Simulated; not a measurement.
**PbO (slab): density, localisation and related maps**

```
CELL_PARAMETERS angstrom
3.90500 0.00000 0.00000
0.00000 3.90500 0.00000
0.00000 0.00000 30.74933
ATOMIC_POSITIONS crystal
Pb 0.50000 0.00000 0.45940
O 0.00000 0.00000 0.50000
O 0.50000 0.50000 0.50000
Pb 0.00000 0.50000 0.54060
```

Theory: DFT PBE+D3(BJ), scalar-relativistic, plane waves, PAW.

Core electrons are frozen (PAW), and the valence fields are smoothed inside the atomic spheres.

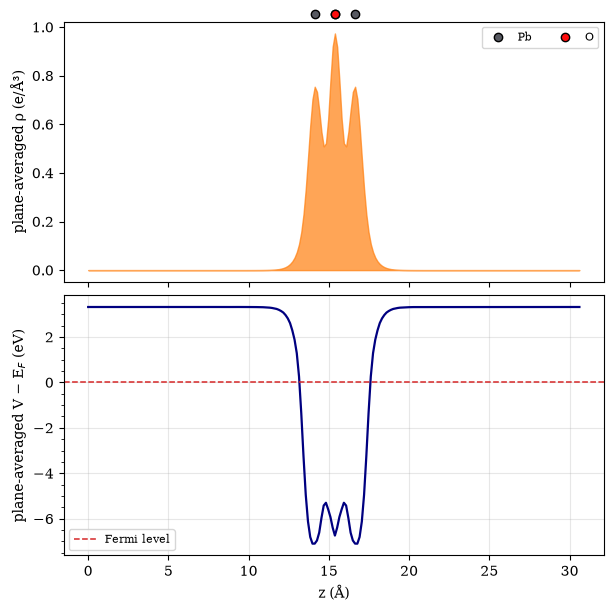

Figure 1. Plane average of the electrostatic potential (local pseudopotential plus Hartree) felt by an electron and of the valence pseudo-density across the slab. Circles mark the heights of the atoms.

Question: How far above the Fermi level of the calculation is the vacuum level?

Answer: 3.3 eV. The slab has a gap, so where the Fermi level lies in it, or at its edge, is a convention, and this isn't a work function in the metallic sense.

Question: What are the slab's thickness and the vacuum gap?

Answer: The outermost nuclei are 2.5 Å apart, in 3 atomic planes; the rest of the cell's height, 28.3 Å, is vacuum.

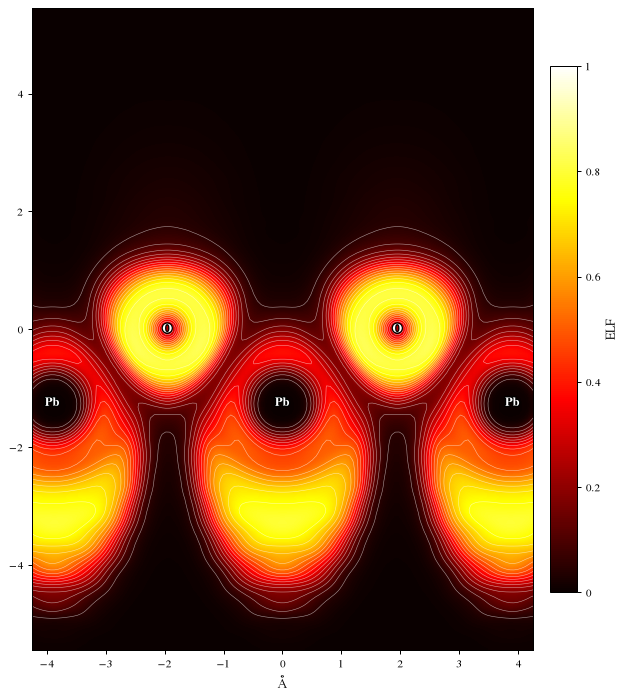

Figure 2. ELF on the (100) plane of the calculation cell, a cut from vacuum to vacuum.

Question: Describe what can be read from this map.

Answer: Atoms in the plane: Pb and O. Pb–O (2.32 Å): the ELF peaks at about 0.85 in the valence shell of O, 0.6 Å from its nucleus, and drops to about 0.20 between the two atoms.

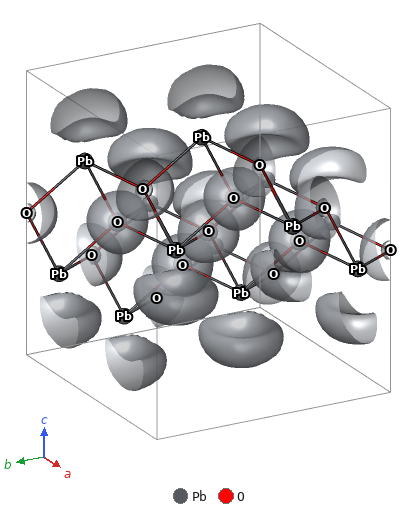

Figure 3. Isosurface of the electron localisation function at 0.6 (grey), seen at an oblique angle. Only the valence region is drawn (cores and ρ < 0.01 e/Å³ removed). Sticks mark near contacts.

Question: What do the ELF domains correspond to?

Answer: The ELF exceeds this value in two lobes on Pb, pointing away from the bonds (lone pairs) and two regions wrapped around O (the valence shell of each), counted in one cell of 4 atoms. Counts are for one cell; the picture repeats the cell along the surface.

The PBE+D3(BJ) single point behind this (4 atoms in its input) took 8.4 s on one thread of Intel Xeon Platinum 8375C (Ice Lake), with a peak memory of 0.6 GiB. Command: `dft run input.yaml --threads 1 --pin off --max-ram 3072MiB --backend cpu --events-out ev --progress --plain --runs-dir out`. The host was shared, so the time is rough. The program was a development build.
